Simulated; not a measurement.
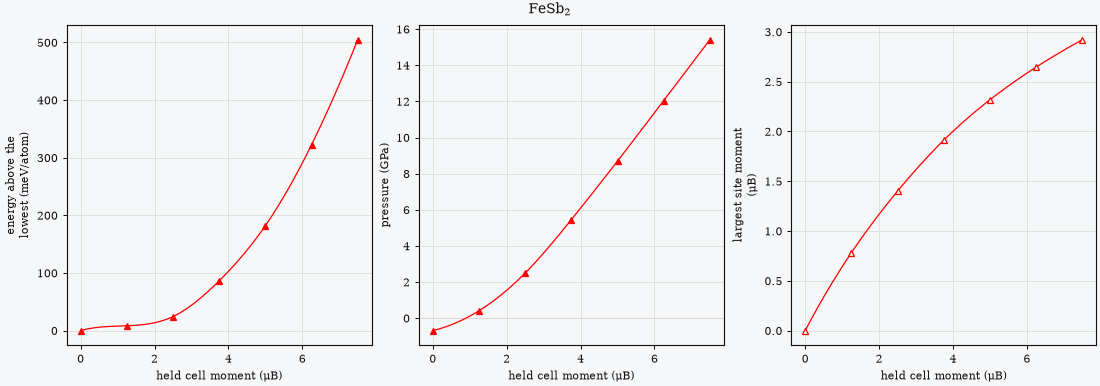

The figure shows the energy above the lowest, pressure and largest site moment against held cell moment for FeSb₂, space group Pnn2 (No. 34).

The given structure:
```
Fe Sb
1.0
     5.83280    0.00000    0.00000
     0.00000    6.53760    0.00000
     0.00000    0.00000    3.19730
Fe Sb
2 4
Direct
  0.00000 0.00000 0.00000
  0.50000 0.50000 0.50000
  0.18750 0.35790 0.00270
  0.81250 0.64210 0.00270
  0.31250 0.85790 0.50270
  0.68750 0.14210 0.50270
```

Computed with an electronic-structure code: fixed-spin-moment curve at fixed atoms: the total collinear moment of the cell is held, energies count from the lowest point of the curve, pressure is positive in compression; plane-wave DFT of a periodic cell. Level: PBE, collinear spin.

cell charge 0 e; exact exchange fraction 0; potentials PAW default; wave cutoff 420 eV; k mesh 6x6x12; occupation rule Gaussian; occupation width 0.1 eV.

Read off the course of the energy above the lowest.

Answer. It rises from 0 meV/atom at held cell moment 0.00 μB to 505 meV/atom at 7.50 μB.

How does the pressure vary with held cell moment?

Answer. It rises from −0.7 GPa at held cell moment 0.00 μB to 15.4 GPa at 7.50 μB, and changes sign near 0.8 μB.

How does the largest site moment vary with held cell moment?

Answer. It rises from 0.000 μB at held cell moment 0.00 μB to 2.921 μB at 7.50 μB.

Caveats: one run started without moments.

Cost: 7 timed runs behind this (PBE single point; inputs of 6 atoms) took 1.8 to 4.5 min of wall time each (median 3.7 min), on one thread of Intel Xeon Platinum 8259CL (Skylake/Cascade Lake). Launch command: `dft run input.yaml --threads 1 --pin off --max-ram 2560MiB --backend cpu --events-out ev --progress --plain --runs-dir out`. The hosts were shared with other jobs. The program was a development build.
